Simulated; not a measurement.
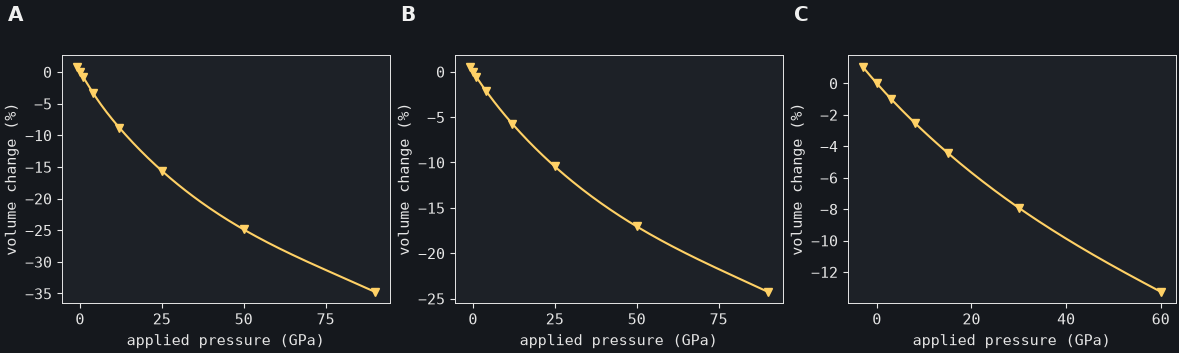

Each panel shows the volume change against applied pressure for one of these solids: Al₂Ru, I4/mmm (No. 139), 13.7 Å³/atom; Rh, P6_3/mmc (No. 194), 13.5 Å³/atom; Ti, Im-3m (No. 229), 16.5 Å³/atom.

Calculation: volume, enthalpy and cell of a crystal along a series of hydrostatic pressures at zero temperature, keeping its symmetry; changes are against the given cell; the k mesh follows the cell and the gap; plane waves with PAW datasets, Γ-centred k mesh; energies extrapolated to zero smearing. Level: PBEsol, no spin polarisation.

Question: Match the panels to the solids.

Answer: A is Ti (volume change from −34.73 % to 0.84 %); B is Al₂Ru (volume change from −24.25 % to 0.56 %); C is Rh (volume change from −13.26 % to 1.06 %).

For Al₂Ru, limits of the calculation: far from the equilibrium volume.

For Ti, limits of the calculation: far from the equilibrium volume.

Timing: 23 timed runs behind this took 6.2 s to 3.7 min of wall time each (median 98 s), on one thread of various AMD EPYC, Arm Neoverse and Intel Xeon processors. The hosts were shared, and the program was a development build.
